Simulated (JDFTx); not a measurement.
# Run report: SrIr$_{2}$, geometry relaxation (part 1 of 2)

- system: SrIr$_{2}$ (Fd-3m, 6 atoms in the cell)
- method: Kohn-Sham DFT of a periodic cell, LDA, PseudoDojo-SR-LDA-0.4.1-standard, no spin polarisation (JDFTx 1.7.0 (patched build))

The structure derives from an entry of the Crystallography Open Database.

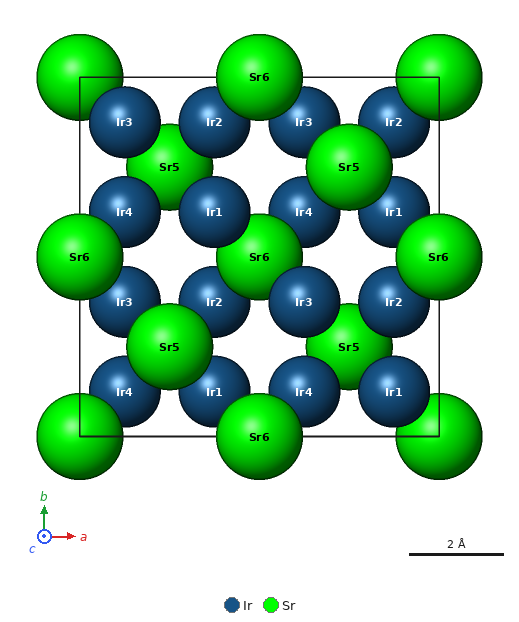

*The input geometry (spheres-only view of the cell 4 times as large as that of the calculation, set on its symmetry axes, along the c axis; atoms are numbered from 1 in the order of the input). An atom can appear more than once, as a periodic image.*

Results in brief:

- outcome: converged
- space group (tolerance 0.01 Å): Fd-3m (227)
- electrons treated: 88
- free energy: −13323.4623 eV
- Fermi energy: 17.736 eV
- gap on the k-point mesh: none (metallic)
- pressure: 0.00 GPa
- final volume: 109.11 Å³
- largest force (length of the vector) at the end: under 0.001 eV/Å
- final cell: a = 5.364 Å, b = 5.364 Å, c = 5.364 Å, α = 60.00°, β = 60.00°, γ = 60.00°
- hardware: 1 thread of Intel Xeon (Granite Rapids), 16 GiB of memory available, shared host
- wall time: 2.7 min
- peak memory: 0.24 GiB

Notes:

Points of doubt noted for this run: coarse mesh. Spin–orbit coupling is left out, which matters for Ir.

Input file:
```
lattice Face-Centered Cubic 14.5508911596
coords-type Lattice
ion Ir     0.1250000000     0.6250000000     0.1250000000 1
ion Ir     0.1250000000     0.1250000000     0.6250000000 1
ion Ir     0.6250000000     0.1250000000     0.1250000000 1
ion Ir     0.1250000000     0.1250000000     0.1250000000 1
ion Sr     0.7500000000     0.7500000000     0.7500000000 1
ion Sr     0.5000000000     0.5000000000     0.5000000000 1

ion-species pseudo/Ir.upf
ion-species pseudo/Sr.upf
elec-cutoff 34 272
elec-ex-corr lda-PW
kpoint-folding 3 3 3
elec-smearing Fermi 0.0018374661
elec-n-bands 55
electronic-SCF nIterations 100 energyDiffThreshold 1e-09
electronic-minimize nIterations 30 energyDiffThreshold 1e-7
forces-output-coords Cartesian
lattice-minimize nIterations 40 energyDiffThreshold 1e-6

dump-name run.$VAR
dump End Ecomponents EigStats BandEigs Kpoints Forces Stress ElecDensity Dtot KEdensity
```

Run as:
```bash
jdftx -c 1 -i SrIr2.in -o SrIr2.out
```

Output:
```
*************** JDFTx 1.7.0 (patched build) ***************

Input parsed successfully to the following command list (including defaults):
[... the input with its defaults ...]

---------- Setting up symmetries ----------

Found 48 point-group symmetries of the bravais lattice
Found 48 space-group symmetries with basis
Applied RMS atom displacement 0 bohrs to make symmetries exact.

---------- Initializing the Grid ----------
R =
[            0      7.27545      7.27545  ]
[      7.27545            0      7.27545  ]
[      7.27545      7.27545            0  ]
unit cell volume = 770.209
G =
[  -0.431808   0.431808   0.431808  ]
[   0.431808  -0.431808   0.431808  ]
[   0.431808   0.431808  -0.431808  ]
Minimum fftbox size, Smin = [  80  80  80  ]
Chosen fftbox size, S = [  80  80  80  ]

---------- Initializing tighter grid for wavefunction operations ----------
R =
[            0      7.27545      7.27545  ]
[      7.27545            0      7.27545  ]
[      7.27545      7.27545            0  ]
unit cell volume = 770.209
G =
[  -0.431808   0.431808   0.431808  ]
[   0.431808  -0.431808   0.431808  ]
[   0.431808   0.431808  -0.431808  ]
Minimum fftbox size, Smin = [  56  56  56  ]
Chosen fftbox size, S = [  56  56  56  ]

---------- Exchange Correlation functional ----------
Initalized Slater LDA exchange.
Initalized Perdew-Wang LDA correlation.

---------- Setting up pseudopotentials ----------
Width of ionic core gaussian charges (only for fluid interactions / plotting) set to 0

Reading pseudopotential file 'pseudo/Ir.upf':
  'Ir' pseudopotential, 'SLA  PW   NOGX NOGC' functional
  Generated using ONCVPSP code by D. R. Hamann
  17 valence electrons, 4 orbitals, 8 projectors, 1001 radial grid points, with lMax = 3
    5S    l: 0   occupation:  2.0   eigenvalue: -3.612376
    5P    l: 1   occupation:  6.0   eigenvalue: -2.018438
    5D    l: 2   occupation:  7.0   eigenvalue: -0.270312
    6S    l: 0   occupation:  2.0   eigenvalue: -0.241964
  Core radius for overlap checks: 2.20 bohrs.

Reading pseudopotential file 'pseudo/Sr.upf':
  'Sr' pseudopotential, 'SLA  PW   NOGX NOGC' functional
  Generated using ONCVPSP code by D. R. Hamann
  10 valence electrons, 3 orbitals, 6 projectors, 1001 radial grid points, with lMax = 2
    4S    l: 0   occupation:  2.0   eigenvalue: -1.503733
    4P    l: 1   occupation:  6.0   eigenvalue: -0.840087
    5S    l: 0   occupation:  2.0   eigenvalue: -0.133819
  Core radius for overlap checks: 1.50 bohrs.

Initialized 2 species with 6 total atoms.

Folded 1 k-points by 3x3x3 to 27 k-points.

---------- Setting up k-points, bands, fillings ----------
Reduced to 4 k-points under symmetry.
Computing the number of bands and number of electrons
Calculating initial fillings.
nElectrons:  88.000000   nBands: 55   nStates: 4

----- Setting up reduced wavefunction bases (one per k-point) -----
average nbasis = 7292.481 , ideal nbasis = 7293.251

---------- Setting up ewald sum ----------
Optimum gaussian width for ewald sums = 2.751503 bohr.
Real space sum over 1331 unit cells with max indices [  5  5  5  ]
Reciprocal space sum over 3375 terms with max indices [  7  7  7  ]

---------- Allocating electronic variables ----------
Initializing wave functions:  linear combination of atomic orbitals
Note: number of bands (55) exceeds available atomic orbitals (50)
Ir pseudo-atom occupations:   s ( 2 0 )  p ( 6 )  d ( 9 )
Sr pseudo-atom occupations:   s ( 2 2 )  p ( 6 )
	FillingsUpdate:  mu: +0.595748296  nElectrons: 88.000000
LCAOMinimize: Iter:   0  F: -488.6343698300291862  |grad|_K:  1.101e-02  alpha:  1.000e+00
	FillingsUpdate:  mu: +0.729295134  nElectrons: 88.000000
LCAOMinimize: Iter:   1  F: -488.9778784236390266  |grad|_K:  5.065e-04  alpha:  4.986e-01  linmin:  5.514e-02  cgtest: -4.212e-01
	FillingsUpdate:  mu: +0.730130857  nElectrons: 88.000000
[... 4 lines of inner loops ...]
LCAOMinimize: Iter:   4  F: -488.9791878592723720  |grad|_K:  1.157e-06  alpha:  8.383e-01  linmin: -1.045e-03  cgtest:  4.812e-03
	FillingsUpdate:  mu: +0.727082189  nElectrons: 88.000000
LCAOMinimize: Iter:   5  F: -488.9791878655661890  |grad|_K:  1.517e-07  alpha:  7.801e-01  linmin:  3.050e-03  cgtest: -3.164e-02
LCAOMinimize: Converged (|Delta F|<1.000000e-06 for 2 iters).

--------- Lattice Minimization ---------

-------- Electronic minimization -----------
Will mix electronic density at each iteration.
	FillingsUpdate:  mu: +0.727082189  nElectrons: 88.000000
	FillingsUpdate:  mu: +0.707275373  nElectrons: 88.000000
SCF: Cycle:  0   F: -488.080858333353888   dF: +8.983e-01   |Residual|: 7.208e-01   |deigs|: 8.999e-02
	FillingsUpdate:  mu: +0.589312513  nElectrons: 88.000000
SCF: Cycle:  1   F: -489.556724664084470   dF: -1.476e+00   |Residual|: 1.849e-01   |deigs|: 1.229e-01
	FillingsUpdate:  mu: +0.611650490  nElectrons: 88.000000
SCF: Cycle:  2   F: -489.620659498862096   dF: -6.393e-02   |Residual|: 4.762e-02   |deigs|: 2.283e-02
	FillingsUpdate:  mu: +0.618264219  nElectrons: 88.000000
SCF: Cycle:  3   F: -489.623071055441699   dF: -2.412e-03   |Residual|: 1.858e-02   |deigs|: 6.953e-03
	FillingsUpdate:  mu: +0.615303995  nElectrons: 88.000000
SCF: Cycle:  4   F: -489.623805197829086   dF: -7.341e-04   |Residual|: 3.884e-03   |deigs|: 3.066e-03
	FillingsUpdate:  mu: +0.615582769  nElectrons: 88.000000
SCF: Cycle:  5   F: -489.623817477540854   dF: -1.228e-05   |Residual|: 1.282e-03   |deigs|: 2.619e-04
	FillingsUpdate:  mu: +0.615769148  nElectrons: 88.000000
SCF: Cycle:  6   F: -489.623820642547003   dF: -3.165e-06   |Residual|: 2.824e-04   |deigs|: 1.850e-04
	FillingsUpdate:  mu: +0.615746285  nElectrons: 88.000000
SCF: Cycle:  7   F: -489.623821000872226   dF: -3.583e-07   |Residual|: 4.348e-05   |deigs|: 2.766e-05
	FillingsUpdate:  mu: +0.615743403  nElectrons: 88.000000
SCF: Cycle:  8   F: -489.623821116492877   dF: -1.156e-07   |Residual|: 2.266e-05   |deigs|: 1.011e-05
	FillingsUpdate:  mu: +0.615743250  nElectrons: 88.000000
SCF: Cycle:  9   F: -489.623821157568955   dF: -4.108e-08   |Residual|: 7.627e-06   |deigs|: 7.418e-06
	FillingsUpdate:  mu: +0.615742077  nElectrons: 88.000000
SCF: Cycle: 10   F: -489.623821177159925   dF: -1.959e-08   |Residual|: 3.525e-06   |deigs|: 6.254e-06
	FillingsUpdate:  mu: +0.615741689  nElectrons: 88.000000
SCF: Cycle: 11   F: -489.623821182743768   dF: -5.584e-09   |Residual|: 2.404e-06   |deigs|: 4.794e-06
	FillingsUpdate:  mu: +0.615741084  nElectrons: 88.000000
SCF: Cycle: 12   F: -489.623821186005216   dF: -3.261e-09   |Residual|: 2.017e-06   |deigs|: 1.251e-05
	FillingsUpdate:  mu: +0.615741542  nElectrons: 88.000000
SCF: Cycle: 13   F: -489.623821186474970   dF: -4.698e-10   |Residual|: 2.327e-06   |deigs|: 4.708e-06
	FillingsUpdate:  mu: +0.615741205  nElectrons: 88.000000
SCF: Cycle: 14   F: -489.623821186686769   dF: -2.118e-10   |Residual|: 5.398e-07   |deigs|: 3.137e-06
SCF: Converged (|Delta E|<1.000000e-09 for 2 iters).

Setting wave functions to eigenvectors of Hamiltonian
# Lattice vectors:
R =
[            0      7.27545      7.27545  ]
[      7.27545            0      7.27545  ]
[      7.27545      7.27545            0  ]
unit cell volume = 770.209

# Strain tensor in Cartesian coordinates:
[            0            0            0  ]
[            0            0            0  ]
[            0            0            0  ]

# Stress tensor in Cartesian coordinates [Eh/a0^3]:
[  0.000247938            0            0  ]
[            0  0.000247938            0  ]
[            0            0  0.000247938  ]

# Ionic positions in lattice coordinates:
ion Ir   0.125000000000000   0.625000000000000   0.125000000000000 1
ion Ir   0.125000000000000   0.125000000000000   0.625000000000000 1
ion Ir   0.625000000000000   0.125000000000000   0.125000000000000 1
ion Ir   0.125000000000000   0.125000000000000   0.125000000000000 1
ion Sr   0.750000000000000   0.750000000000000   0.750000000000000 1
ion Sr   0.500000000000000   0.500000000000000   0.500000000000000 1

# Forces in Cartesian coordinates:
force Ir  -0.000000000000000  -0.000000000000000   0.000000000000000 1
force Ir   0.000000000000000   0.000000000000000  -0.000000000000000 1
force Ir  -0.000000000000000  -0.000000000000000   0.000000000000000 1
force Ir  -0.000000000000000   0.000000000000000  -0.000000000000000 1
force Sr   0.000000000000000   0.000000000000000  -0.000000000000000 1
force Sr  -0.000000000000000   0.000000000000000  -0.000000000000000 1

# Energy components:
   Eewald =     -366.4992135377355567
       EH =      103.2736618533889157
     Eloc =     -344.3130213364414089
      Enl =       33.9411620545092489
      Exc =     -101.9096211973882760
 Exc_core =       38.8193994993441223
       KE =      147.0671761513980300
-------------------------------------
     Etot =     -489.6204565129249886
       TS =        0.0033646737617518
-------------------------------------
        F =     -489.6238211866867687

LatticeMinimize: Iter:   0  F: -489.623821186686769  |grad|_K:  3.608e-02

#--- Lowdin population analysis ---
# oxidation-state Ir -0.348 -0.348 -0.348 -0.348
# oxidation-state Sr +1.412 +1.412

-------- Electronic minimization -----------
Will mix electronic density at each iteration.
	FillingsUpdate:  mu: +0.615741205  nElectrons: 88.000000
	FillingsUpdate:  mu: +0.620441983  nElectrons: 88.000000
SCF: Cycle:  0   F: -489.624979933976590   dF: -6.407e-05   |Residual|: 4.131e-03   |deigs|: 3.195e-05
	FillingsUpdate:  mu: +0.621154850  nElectrons: 88.000000
SCF: Cycle:  1   F: -489.625030446412438   dF: -5.051e-05   |Residual|: 6.654e-04   |deigs|: 7.303e-04
	FillingsUpdate:  mu: +0.621117048  nElectrons: 88.000000
SCF: Cycle:  2   F: -489.625031240075316   dF: -7.937e-07   |Residual|: 2.924e-04   |deigs|: 5.608e-05
	FillingsUpdate:  mu: +0.621104863  nElectrons: 88.000000
SCF: Cycle:  3   F: -489.625031375217475   dF: -1.351e-07   |Residual|: 7.048e-05   |deigs|: 3.439e-05
	FillingsUpdate:  mu: +0.621105439  nElectrons: 88.000000
SCF: Cycle:  4   F: -489.625031403352580   dF: -2.814e-08   |Residual|: 3.100e-05   |deigs|: 7.222e-06
	FillingsUpdate:  mu: +0.621106211  nElectrons: 88.000000
SCF: Cycle:  5   F: -489.625031411682414   dF: -8.330e-09   |Residual|: 1.007e-05   |deigs|: 1.357e-06
	FillingsUpdate:  mu: +0.621104839  nElectrons: 88.000000
SCF: Cycle:  6   F: -489.625031415184708   dF: -3.502e-09   |Residual|: 5.958e-06   |deigs|: 1.375e-06
	FillingsUpdate:  mu: +0.621104393  nElectrons: 88.000000
SCF: Cycle:  7   F: -489.625031416391266   dF: -1.207e-09   |Residual|: 5.930e-06   |deigs|: 5.413e-07
	FillingsUpdate:  mu: +0.621104175  nElectrons: 88.000000
SCF: Cycle:  8   F: -489.625031416855165   dF: -4.639e-10   |Residual|: 5.914e-06   |deigs|: 3.900e-07
	FillingsUpdate:  mu: +0.621104638  nElectrons: 88.000000
SCF: Cycle:  9   F: -489.625031416872048   dF: -1.688e-11   |Residual|: 9.710e-06   |deigs|: 6.398e-07
SCF: Converged (|Delta E|<1.000000e-09 for 2 iters).

Setting wave functions to eigenvectors of Hamiltonian
# Lattice vectors:
R =
[            0      7.25891      7.25891  ]
[      7.25891            0      7.25891  ]
[      7.25891      7.25891            0  ]
unit cell volume = 764.97

# Strain tensor in Cartesian coordinates:
[  -0.00227272            0            0  ]
[            0  -0.00227272            0  ]
[            0            0  -0.00227272  ]

# Stress tensor in Cartesian coordinates [Eh/a0^3]:
[   0.00021352            0            0  ]
[            0   0.00021352            0  ]
[            0            0   0.00021352  ]

# Ionic positions in lattice coordinates:
ion Ir   0.125000000000000   0.625000000000000   0.125000000000000 1
ion Ir   0.125000000000000   0.125000000000000   0.625000000000000 1
ion Ir   0.625000000000000   0.125000000000000   0.125000000000000 1
ion Ir   0.125000000000000   0.125000000000000   0.125000000000000 1
ion Sr   0.750000000000000   0.750000000000000   0.750000000000000 1
ion Sr   0.500000000000000   0.500000000000000   0.500000000000000 1

# Forces in Cartesian coordinates:
force Ir   0.000000000000000  -0.000000000000000   0.000000000000000 1
force Ir  -0.000000000000000   0.000000000000000  -0.000000000000000 1
force Ir   0.000000000000000  -0.000000000000000   0.000000000000000 1
force Ir   0.000000000000000   0.000000000000000  -0.000000000000000 1
force Sr   0.000000000000000  -0.000000000000000  -0.000000000000000 1
force Sr   0.000000000000000   0.000000000000000  -0.000000000000000 1

# Energy components:
   Eewald =     -367.3340618437644025
       EH =      102.8752403318765971
     Eloc =     -343.1096172802685942
      Enl =       33.9467747340039097
      Exc =     -101.9300572173248298
 Exc_core =       38.8193995524436275
       KE =      147.1106374946411677
-------------------------------------
     Etot =     -489.6216842283923825
       TS =        0.0033471884796715
-------------------------------------
        F =     -489.6250314168720479

LatticeMinimize: Iter:   1  F: -489.625031416872048  |grad|_K:  3.086e-02  alpha:  1.000e+00  linmin: -1.000e+00

#--- Lowdin population analysis ---
# oxidation-state Ir -0.349 -0.349 -0.349 -0.349
# oxidation-state Sr +1.414 +1.414

-------- Electronic minimization -----------
Will mix electronic density at each iteration.
	FillingsUpdate:  mu: +0.621104638  nElectrons: 88.000000
	FillingsUpdate:  mu: +0.649517008  nElectrons: 88.000000
SCF: Cycle:  0   F: -489.626493538278226   dF: -2.406e-03   |Residual|: 2.399e-02   |deigs|: 1.129e-03
	FillingsUpdate:  mu: +0.653606150  nElectrons: 88.000000
SCF: Cycle:  1   F: -489.628184304237493   dF: -1.691e-03   |Residual|: 3.958e-03   |deigs|: 4.195e-03
	FillingsUpdate:  mu: +0.653384941  nElectrons: 88.000000
SCF: Cycle:  2   F: -489.628195838247564   dF: -1.153e-05   |Residual|: 1.663e-03   |deigs|: 3.290e-04
	FillingsUpdate:  mu: +0.653330624  nElectrons: 88.000000
SCF: Cycle:  3   F: -489.628198966505522   dF: -3.128e-06   |Residual|: 3.790e-04   |deigs|: 2.153e-04
	FillingsUpdate:  mu: +0.653388931  nElectrons: 88.000000
SCF: Cycle:  4   F: -489.628199517013968   dF: -5.505e-07   |Residual|: 2.042e-04   |deigs|: 6.124e-05
	FillingsUpdate:  mu: +0.653376233  nElectrons: 88.000000
SCF: Cycle:  5   F: -489.628199625095476   dF: -1.081e-07   |Residual|: 3.532e-05   |deigs|: 1.214e-05
	FillingsUpdate:  mu: +0.653370115  nElectrons: 88.000000
SCF: Cycle:  6   F: -489.628199660240966   dF: -3.515e-08   |Residual|: 1.748e-05   |deigs|: 6.104e-06
	FillingsUpdate:  mu: +0.653367701  nElectrons: 88.000000
SCF: Cycle:  7   F: -489.628199673921017   dF: -1.368e-08   |Residual|: 1.385e-05   |deigs|: 2.624e-06
	FillingsUpdate:  mu: +0.653366320  nElectrons: 88.000000
SCF: Cycle:  8   F: -489.628199678893964   dF: -4.973e-09   |Residual|: 9.328e-06   |deigs|: 3.020e-06
	FillingsUpdate:  mu: +0.653366711  nElectrons: 88.000000
SCF: Cycle:  9   F: -489.628199680783666   dF: -1.890e-09   |Residual|: 4.257e-06   |deigs|: 1.253e-06
	FillingsUpdate:  mu: +0.653366068  nElectrons: 88.000000
SCF: Cycle: 10   F: -489.628199681545652   dF: -7.620e-10   |Residual|: 2.394e-06   |deigs|: 8.275e-07
	FillingsUpdate:  mu: +0.653365940  nElectrons: 88.000000
SCF: Cycle: 11   F: -489.628199681826402   dF: -2.807e-10   |Residual|: 2.437e-06   |deigs|: 2.120e-06
SCF: Converged (|Delta E|<1.000000e-09 for 2 iters).

Setting wave functions to eigenvectors of Hamiltonian
# Lattice vectors:
R =
[            0      7.16252      7.16252  ]
[      7.16252            0      7.16252  ]
[      7.16252      7.16252            0  ]
unit cell volume = 734.9

# Strain tensor in Cartesian coordinates:
[    -0.015521            0            0  ]
[            0    -0.015521            0  ]
[            0            0    -0.015521  ]

# Stress tensor in Cartesian coordinates [Eh/a0^3]:
[ -1.20122e-05            0            0  ]
[            0 -1.20122e-05            0  ]
[            0            0 -1.20122e-05  ]

# Ionic positions in lattice coordinates:
ion Ir   0.125000000000000   0.625000000000000   0.125000000000000 1
ion Ir   0.125000000000000   0.125000000000000   0.625000000000000 1
ion Ir   0.625000000000000   0.125000000000000   0.125000000000000 1
ion Ir   0.125000000000000   0.125000000000000   0.125000000000000 1
ion Sr   0.750000000000000   0.750000000000000   0.750000000000000 1
ion Sr   0.500000000000000   0.500000000000000   0.500000000000000 1

# Forces in Cartesian coordinates:
force Ir  -0.000000000000000   0.000000000000000  -0.000000000000000 1
force Ir   0.000000000000000  -0.000000000000000  -0.000000000000000 1
force Ir  -0.000000000000000   0.000000000000000   0.000000000000000 1
force Ir  -0.000000000000000   0.000000000000000   0.000000000000000 1
force Sr   0.000000000000000  -0.000000000000000  -0.000000000000000 1
force Sr   0.000000000000000   0.000000000000000  -0.000000000000000 1
```
